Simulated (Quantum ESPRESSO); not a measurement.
# Fields calculation, with input and output: V (part 2 of 2)

V (Im-3m, 1 atom in the cell); Kohn-Sham DFT of a periodic cell, AM05, SG15 PBE 1.2, spin-polarised (Quantum ESPRESSO 7.5); cutoff 952.4 eV, 15×15×15 k-mesh, cold smearing of 0.05 eV, collinear spins. The structure derives from an entry of the Crystallography Open Database.

Geometry of the input (Å; fractional positions):
```
-1.5144  1.5144  1.5144
1.5144  -1.5144  1.5144
1.5144  1.5144  -1.5144
V  0.0000  0.0000  0.0000
```

## What the program printed, continued
```
     iteration # 17     ecut=    70.00 Ry     beta= 0.30
     Davidson diagonalization with overlap
     ethr =  2.00E-12,  avg # of iterations =  2.0

     Magnetic moment per site  (integrated on atomic sphere of radius R)
     atom   1 (R=0.412)  charge= 11.2889  magn=  0.0000

     End of self-consistent calculation

     Number of k-points >= 100: set verbosity='high' to print the bands.

     the Fermi energy is    16.0782 ev

!    total energy              =    -141.97287106 Ry
     estimated scf accuracy    <          1.4E-12 Ry
     smearing contrib. (-TS)   =       0.00000556 Ry
     internal energy E=F+TS    =    -141.97287663 Ry

     The total energy is F=E-TS. E is the sum of the following terms:
     one-electron contribution =     -46.49979389 Ry
     hartree contribution      =      28.62367525 Ry
     xc contribution           =     -16.63807943 Ry
     ewald contribution        =    -107.45867855 Ry

     total magnetization       =     0.00 Bohr mag/cell
     absolute magnetization    =     0.00 Bohr mag/cell

     convergence has been achieved in  17 iterations

     Forces acting on atoms (cartesian axes, Ry/au):

     atom    1 type  1   force =     0.00000000    0.00000000    0.00000000

     Total force =     0.000000     Total SCF correction =     0.000000

     Computing stress (Cartesian axis) and pressure

          total   stress  (Ry/bohr**3)                   (kbar)     P=     -126.86
  -0.00086236  -0.00000000  -0.00000000         -126.86       -0.00       -0.00
  -0.00000000  -0.00086236  -0.00000000           -0.00     -126.86       -0.00
  -0.00000000  -0.00000000  -0.00086236           -0.00       -0.00     -126.86

=------------------------------------------------------------------------------=
   JOB DONE.
=------------------------------------------------------------------------------=
```

## File pp_density.out
```
This program is part of the open-source Quantum ESPRESSO suite
     for quantum simulation of materials; please cite
         "P. Giannozzi et al., J. Phys.:Condens. Matter 21 395502 (2009);
         "P. Giannozzi et al., J. Phys.:Condens. Matter 29 465901 (2017);
         "P. Giannozzi et al., J. Chem. Phys. 152 154105 (2020);
          URL
     in publications or presentations arising from this work. More details at

     ./tmp/pwscf.save/

     WARNING: libxc functional with ID  120 depends
      on external parameters: check the user_guide of
      QE if you need to modify them or to check their
      default values.

     WARNING: libxc functional with ID  135 depends
      on external parameters: check the user_guide of
      QE if you need to modify them or to check their
      default values.

     IMPORTANT: XC functional enforced from input :
     Exchange-correlation= XC-000I-000I-120L-135L-000I-000I
                           (   0   0 120 135   0   0   0)
     Any further DFT definition will be discarded
     Please, verify this is what you really want

     G-vector sticks info
     --------------------
     sticks:   dense  smooth     PW     G-vecs:    dense   smooth      PW
     Sum         523     523    169                 7419     7419    1409

     Using Slab Decomposition

     Calling punch_plot, plot_num =   0
     Writing data to file  density.dat
     Reading data from file  density.dat

     Writing data to be plotted to file density.cube
     Plot Type: 3D                     Output format: Gaussian cube

=------------------------------------------------------------------------------=
   JOB DONE.
=------------------------------------------------------------------------------=
```

## File pp_potential.out
```
This program is part of the open-source Quantum ESPRESSO suite
     for quantum simulation of materials; please cite
         "P. Giannozzi et al., J. Phys.:Condens. Matter 21 395502 (2009);
         "P. Giannozzi et al., J. Phys.:Condens. Matter 29 465901 (2017);
         "P. Giannozzi et al., J. Chem. Phys. 152 154105 (2020);
          URL
     in publications or presentations arising from this work. More details at

     ./tmp/pwscf.save/

     WARNING: libxc functional with ID  120 depends
      on external parameters: check the user_guide of
      QE if you need to modify them or to check their
      default values.

     WARNING: libxc functional with ID  135 depends
      on external parameters: check the user_guide of
      QE if you need to modify them or to check their
      default values.

     IMPORTANT: XC functional enforced from input :
     Exchange-correlation= XC-000I-000I-120L-135L-000I-000I
                           (   0   0 120 135   0   0   0)
     Any further DFT definition will be discarded
     Please, verify this is what you really want

     G-vector sticks info
     --------------------
     sticks:   dense  smooth     PW     G-vecs:    dense   smooth      PW
     Sum         523     523    169                 7419     7419    1409

     Using Slab Decomposition

     Calling punch_plot, plot_num =  11
     Writing data to file  potential.dat
     Reading data from file  potential.dat

     Writing data to be plotted to file potential.cube
     Plot Type: 3D                     Output format: Gaussian cube

=------------------------------------------------------------------------------=
   JOB DONE.
=------------------------------------------------------------------------------=
```

## File pp_spin.out
```
This program is part of the open-source Quantum ESPRESSO suite
     for quantum simulation of materials; please cite
         "P. Giannozzi et al., J. Phys.:Condens. Matter 21 395502 (2009);
         "P. Giannozzi et al., J. Phys.:Condens. Matter 29 465901 (2017);
         "P. Giannozzi et al., J. Chem. Phys. 152 154105 (2020);
          URL
     in publications or presentations arising from this work. More details at

     ./tmp/pwscf.save/

     WARNING: libxc functional with ID  120 depends
      on external parameters: check the user_guide of
      QE if you need to modify them or to check their
      default values.

     WARNING: libxc functional with ID  135 depends
      on external parameters: check the user_guide of
      QE if you need to modify them or to check their
      default values.

     IMPORTANT: XC functional enforced from input :
     Exchange-correlation= XC-000I-000I-120L-135L-000I-000I
                           (   0   0 120 135   0   0   0)
     Any further DFT definition will be discarded
     Please, verify this is what you really want

     G-vector sticks info
     --------------------
     sticks:   dense  smooth     PW     G-vecs:    dense   smooth      PW
     Sum         523     523    169                 7419     7419    1409

     Using Slab Decomposition

     Calling punch_plot, plot_num =   6
     Writing data to file  spin.dat
     Reading data from file  spin.dat

     Writing data to be plotted to file spin.cube
     Plot Type: 3D                     Output format: Gaussian cube

=------------------------------------------------------------------------------=
   JOB DONE.
=------------------------------------------------------------------------------=
```

## File pp_elf.out
```
This program is part of the open-source Quantum ESPRESSO suite
     for quantum simulation of materials; please cite
         "P. Giannozzi et al., J. Phys.:Condens. Matter 21 395502 (2009);
         "P. Giannozzi et al., J. Phys.:Condens. Matter 29 465901 (2017);
         "P. Giannozzi et al., J. Chem. Phys. 152 154105 (2020);
          URL
     in publications or presentations arising from this work. More details at

     ./tmp/pwscf.save/

     WARNING: libxc functional with ID  120 depends
      on external parameters: check the user_guide of
      QE if you need to modify them or to check their
      default values.

     WARNING: libxc functional with ID  135 depends
      on external parameters: check the user_guide of
      QE if you need to modify them or to check their
      default values.

     IMPORTANT: XC functional enforced from input :
     Exchange-correlation= XC-000I-000I-120L-135L-000I-000I
                           (   0   0 120 135   0   0   0)
     Any further DFT definition will be discarded
     Please, verify this is what you really want

     G-vector sticks info
     --------------------
     sticks:   dense  smooth     PW     G-vecs:    dense   smooth      PW
     Sum         523     523    169                 7419     7419    1409

     Using Slab Decomposition

     Calling punch_plot, plot_num =   8
     Message from routine do_elf_kin:
     elf/kin + US not fully implemented
     Writing data to file  elf.dat
     Reading data from file  elf.dat

     Writing data to be plotted to file elf.cube
     Plot Type: 3D                     Output format: Gaussian cube

=------------------------------------------------------------------------------=
   JOB DONE.
=------------------------------------------------------------------------------=
```

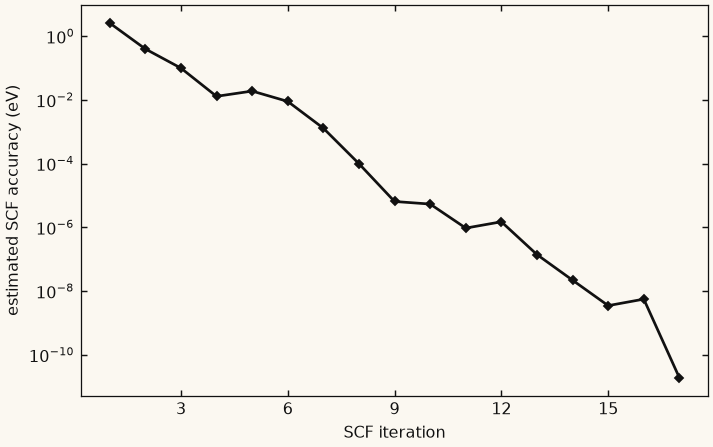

**Figure 1.** Convergence of the self-consistent field: estimated SCF accuracy against the iteration. The field takes 17 iterations in all.

## Results in brief

- outcome: converged
- space group (tolerance 0.01 Å): Im-3m (229)
- electrons treated: 13
- free energy: −1931.6393 eV
- Fermi energy: 16.078 eV
- gap on the k-point mesh: none (metallic)
- net moment of the cell: 0.00 μB
- integrated absolute moment: 0.00 μB
- pressure: −12.69 GPa
- largest force (length of the vector): under 0.001 eV/Å
- wall time: 64 s
- peak memory: 0.09 GiB

## Remarks

Settings noted for this run: k set to [15, 15, 15] (from [12, 12, 12]). Further notes kept with the run: potentials made for another functional. Points of doubt noted for this run: potentials made for another functional. The cell is under a tension of 12.7 GPa at this level, so it is not at its volume of zero pressure.

Hardware used: one thread of Intel Xeon at 2.8 GHz (Skylake/Cascade Lake). The host was shared with other jobs.
